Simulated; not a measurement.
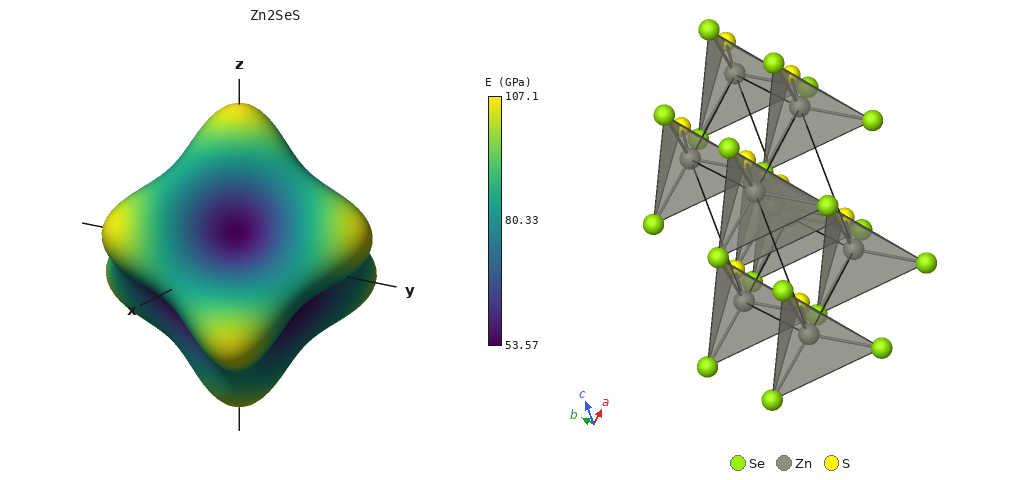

Method: plane-wave DFT, no spin polarisation; elastic constants in Voigt order on the axes of the given cell. Level: PBEsol.

```tsv
setting	value
k mesh	8×8×8
occupations	fixed
potentials	built-in PAW
wave cutoff	420 eV
density cutoff	1680 eV
program settings	xc grid level 2, xc grid task forces
```

Structure:
```xyz
4
Lattice="1.9537 1.1280 6.3837 -1.9537 1.1280 6.3837 0.0000 -2.2560 6.3837" Properties=species:S:1:pos:R:3 pbc="T T T"
Se    0.0000    0.0000   11.9603
Zn    0.0000    0.0000    9.5061
Zn    0.0000    0.0000    0.0717
S     0.0000    0.0000    2.4006
```

**Figure.** Young's modulus as a surface whose radius and colour give its value in each direction for Zn₂SeS, space group R3m (No. 160). The cell is drawn beside the plot.

Over all directions E runs from 54 to 107 GPa, a ratio of 2.00. E is 85 GPa along x, 85 GPa along y and 107 GPa along z, and 57 GPa along the body diagonal x + y + z. The Hill averages are K = 66 GPa and G = 32 GPa; K/G = 2.09.

A run of the PBEsol elastic-constant calculation behind this (4 atoms in its input) took 6.3 min of wall time on 2 threads of Intel Xeon Platinum 8375C (Ice Lake), with a peak memory of 0.72 GiB. The host was shared, so the time is rough. The program was a development build.
